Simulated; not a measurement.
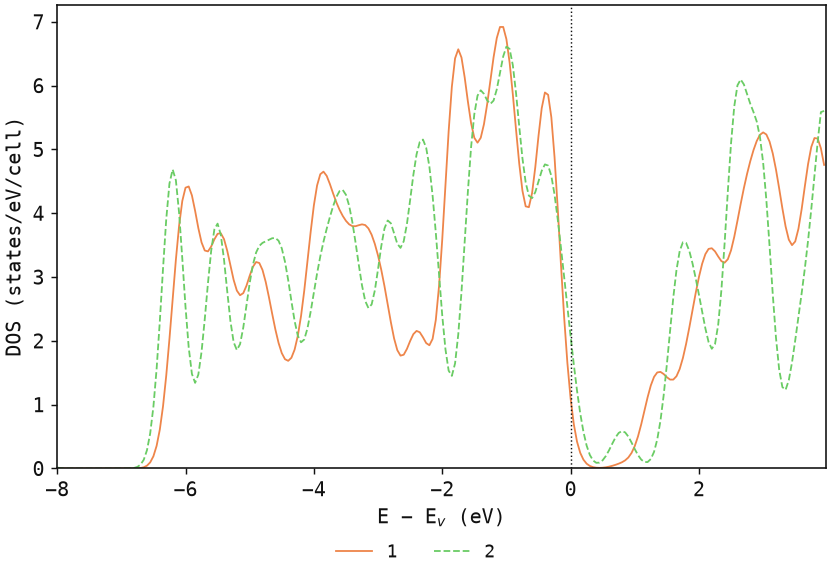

Densities of states of two runs on Tl3AsS3, space group R3m (No. 160), 7 atoms in the cell, each from its own valence-band top, built from the levels of each run's k mesh with Gaussians 0.4 eV wide, which blur the band edges.

Input of the base run:

```
crystal:
  lattice:
    - [5.945797, 0.0, 0.0]
    - [-1.62591, 5.719167, 0.0]
    - [-1.62591, -2.152571, 5.298617]
  atoms:
    - { symbol: Tl, position: [0.9957, 0.9957, 0.6088] }
    - { symbol: Tl, position: [0.6088, 0.9957, 0.9957] }
    - { symbol: Tl, position: [0.9957, 0.6088, 0.9957] }
    - { symbol: As, position: [0.4458, 0.4458, 0.4458] }
    - { symbol: S, position: [0.431, 0.431, 0.067] }
    - { symbol: S, position: [0.067, 0.431, 0.431] }
    - { symbol: S, position: [0.431, 0.067, 0.431] }
  symmetry: { tolerance: 0.0003 }
kpoints:
  mp_grid: { grid: [4, 4, 4], shift: [0, 0, 0] }
magnetization:
  spin_polarized: false
scf:
  occupations: { method: gaussian, width: 0.0851 }
hamiltonian:
  pseudopotentials: { kind: paw }
  xc: pbe
basis:
  ecutwfc: 420
output:
  forces: true
  stress: true
  eigenvalues: true
  write_density: true
  write_potential: true
  elf: true
  volumetric_format: npy
```

Run as:
```bash
dft run input.yaml --threads 1 --pin off --max-ram 2560MiB --backend cpu --events-out ev --progress --plain --runs-dir out
```

The second run changes kpoints.mp_grid.grid from [4, 4, 4] to [2, 2, 2].

**Which curve is the changed run?**

Curve 2. The base run has a gap of 0.84 eV on its mesh; the changed run has a gap of 0.80 eV on its mesh. The coarser mesh has fewer levels, so its curve breaks up into taller, sparser peaks. The free energy rises by 5.2 meV an atom. The changed setting is too loose to trust, so the base run is the one to use.

On the base run: The atoms aren't at rest in this cell (largest force 1.1 eV/Å), so the relaxed material can differ. Spin-orbit coupling is left out, which matters for Tl.

Timing: of two timed runs behind this (inputs of 7 atoms), the shorter took 0.81 s of wall time and the longer 3.2 s, on one thread of AMD EPYC 9R45 (Zen 5). The hosts were shared with other jobs. The program was a development build.
